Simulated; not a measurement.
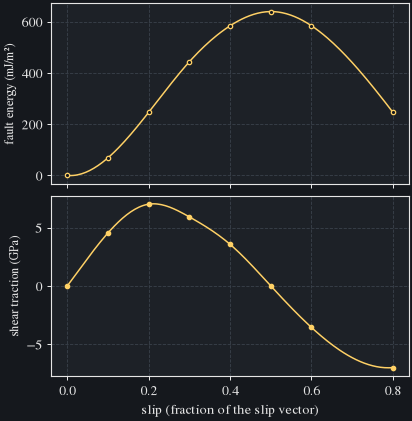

Caption: Fault energy and shear traction against slip for Ti, space group P6_3/mmc (No. 194).

The points at slip 0.6 and 0.8 follow from computed ones by symmetry.

The highest fault energy among the points, the barrier to rigid slip along this vector, is 639 mJ/m² at slip 0.5; no local minimum, hence no metastable fault, shows among the points. The shear traction goes from 0.00 GPa at slip 0.0 to −7.00 GPa at 0.8, not monotonically, with a high of 7.00 GPa at 0.2.

Computed with an electronic-structure code: rigid slide of a crystal across a plane by tilting cell vector c, one fault a cell, unrelaxed, by plane-wave density functional theory with PAW datasets, free energies less that of the undisturbed cell; scalar-relativistic. Level: PBE, no spin polarisation.

wave cutoff 420 eV; k mesh 23×23×5; occupations Gaussian; smearing width 0.15 eV; k shift (0, 0, 0) (mesh steps); start relaxed; height of the cut 0 (fraction of cell vector c); slip vector (1, 0) (multiples of cell vectors a and b).

The given structure:
```xyz
6
Lattice="-2.9385 0.0000 0.0000 -1.4692 -2.5448 0.0000 0.0000 0.0000 13.9519" Properties=species:S:1:pos:R:3 pbc="T T T"
Ti   -1.4692   -0.8483   10.4637
Ti   -1.4692   -0.8483    1.1624
Ti   -1.4692   -0.8483    5.8131
Ti   -2.9385   -1.6965   12.7890
Ti   -2.9385   -1.6965    3.4877
Ti   -2.9385   -1.6965    8.1384
```

Timing: 6 of the runs behind this (PBE single point; inputs of 6 atoms) took 12 s to 2.4 min of wall time each (median 91 s), on 2 threads of Intel Xeon 6975P-C (Granite Rapids). Launch command: `dft run input.yaml --threads 2 --pin off --max-ram 5120MiB --backend cpu --events-out ev --progress --plain --runs-dir out`. The hosts were shared, and the program was a development build.
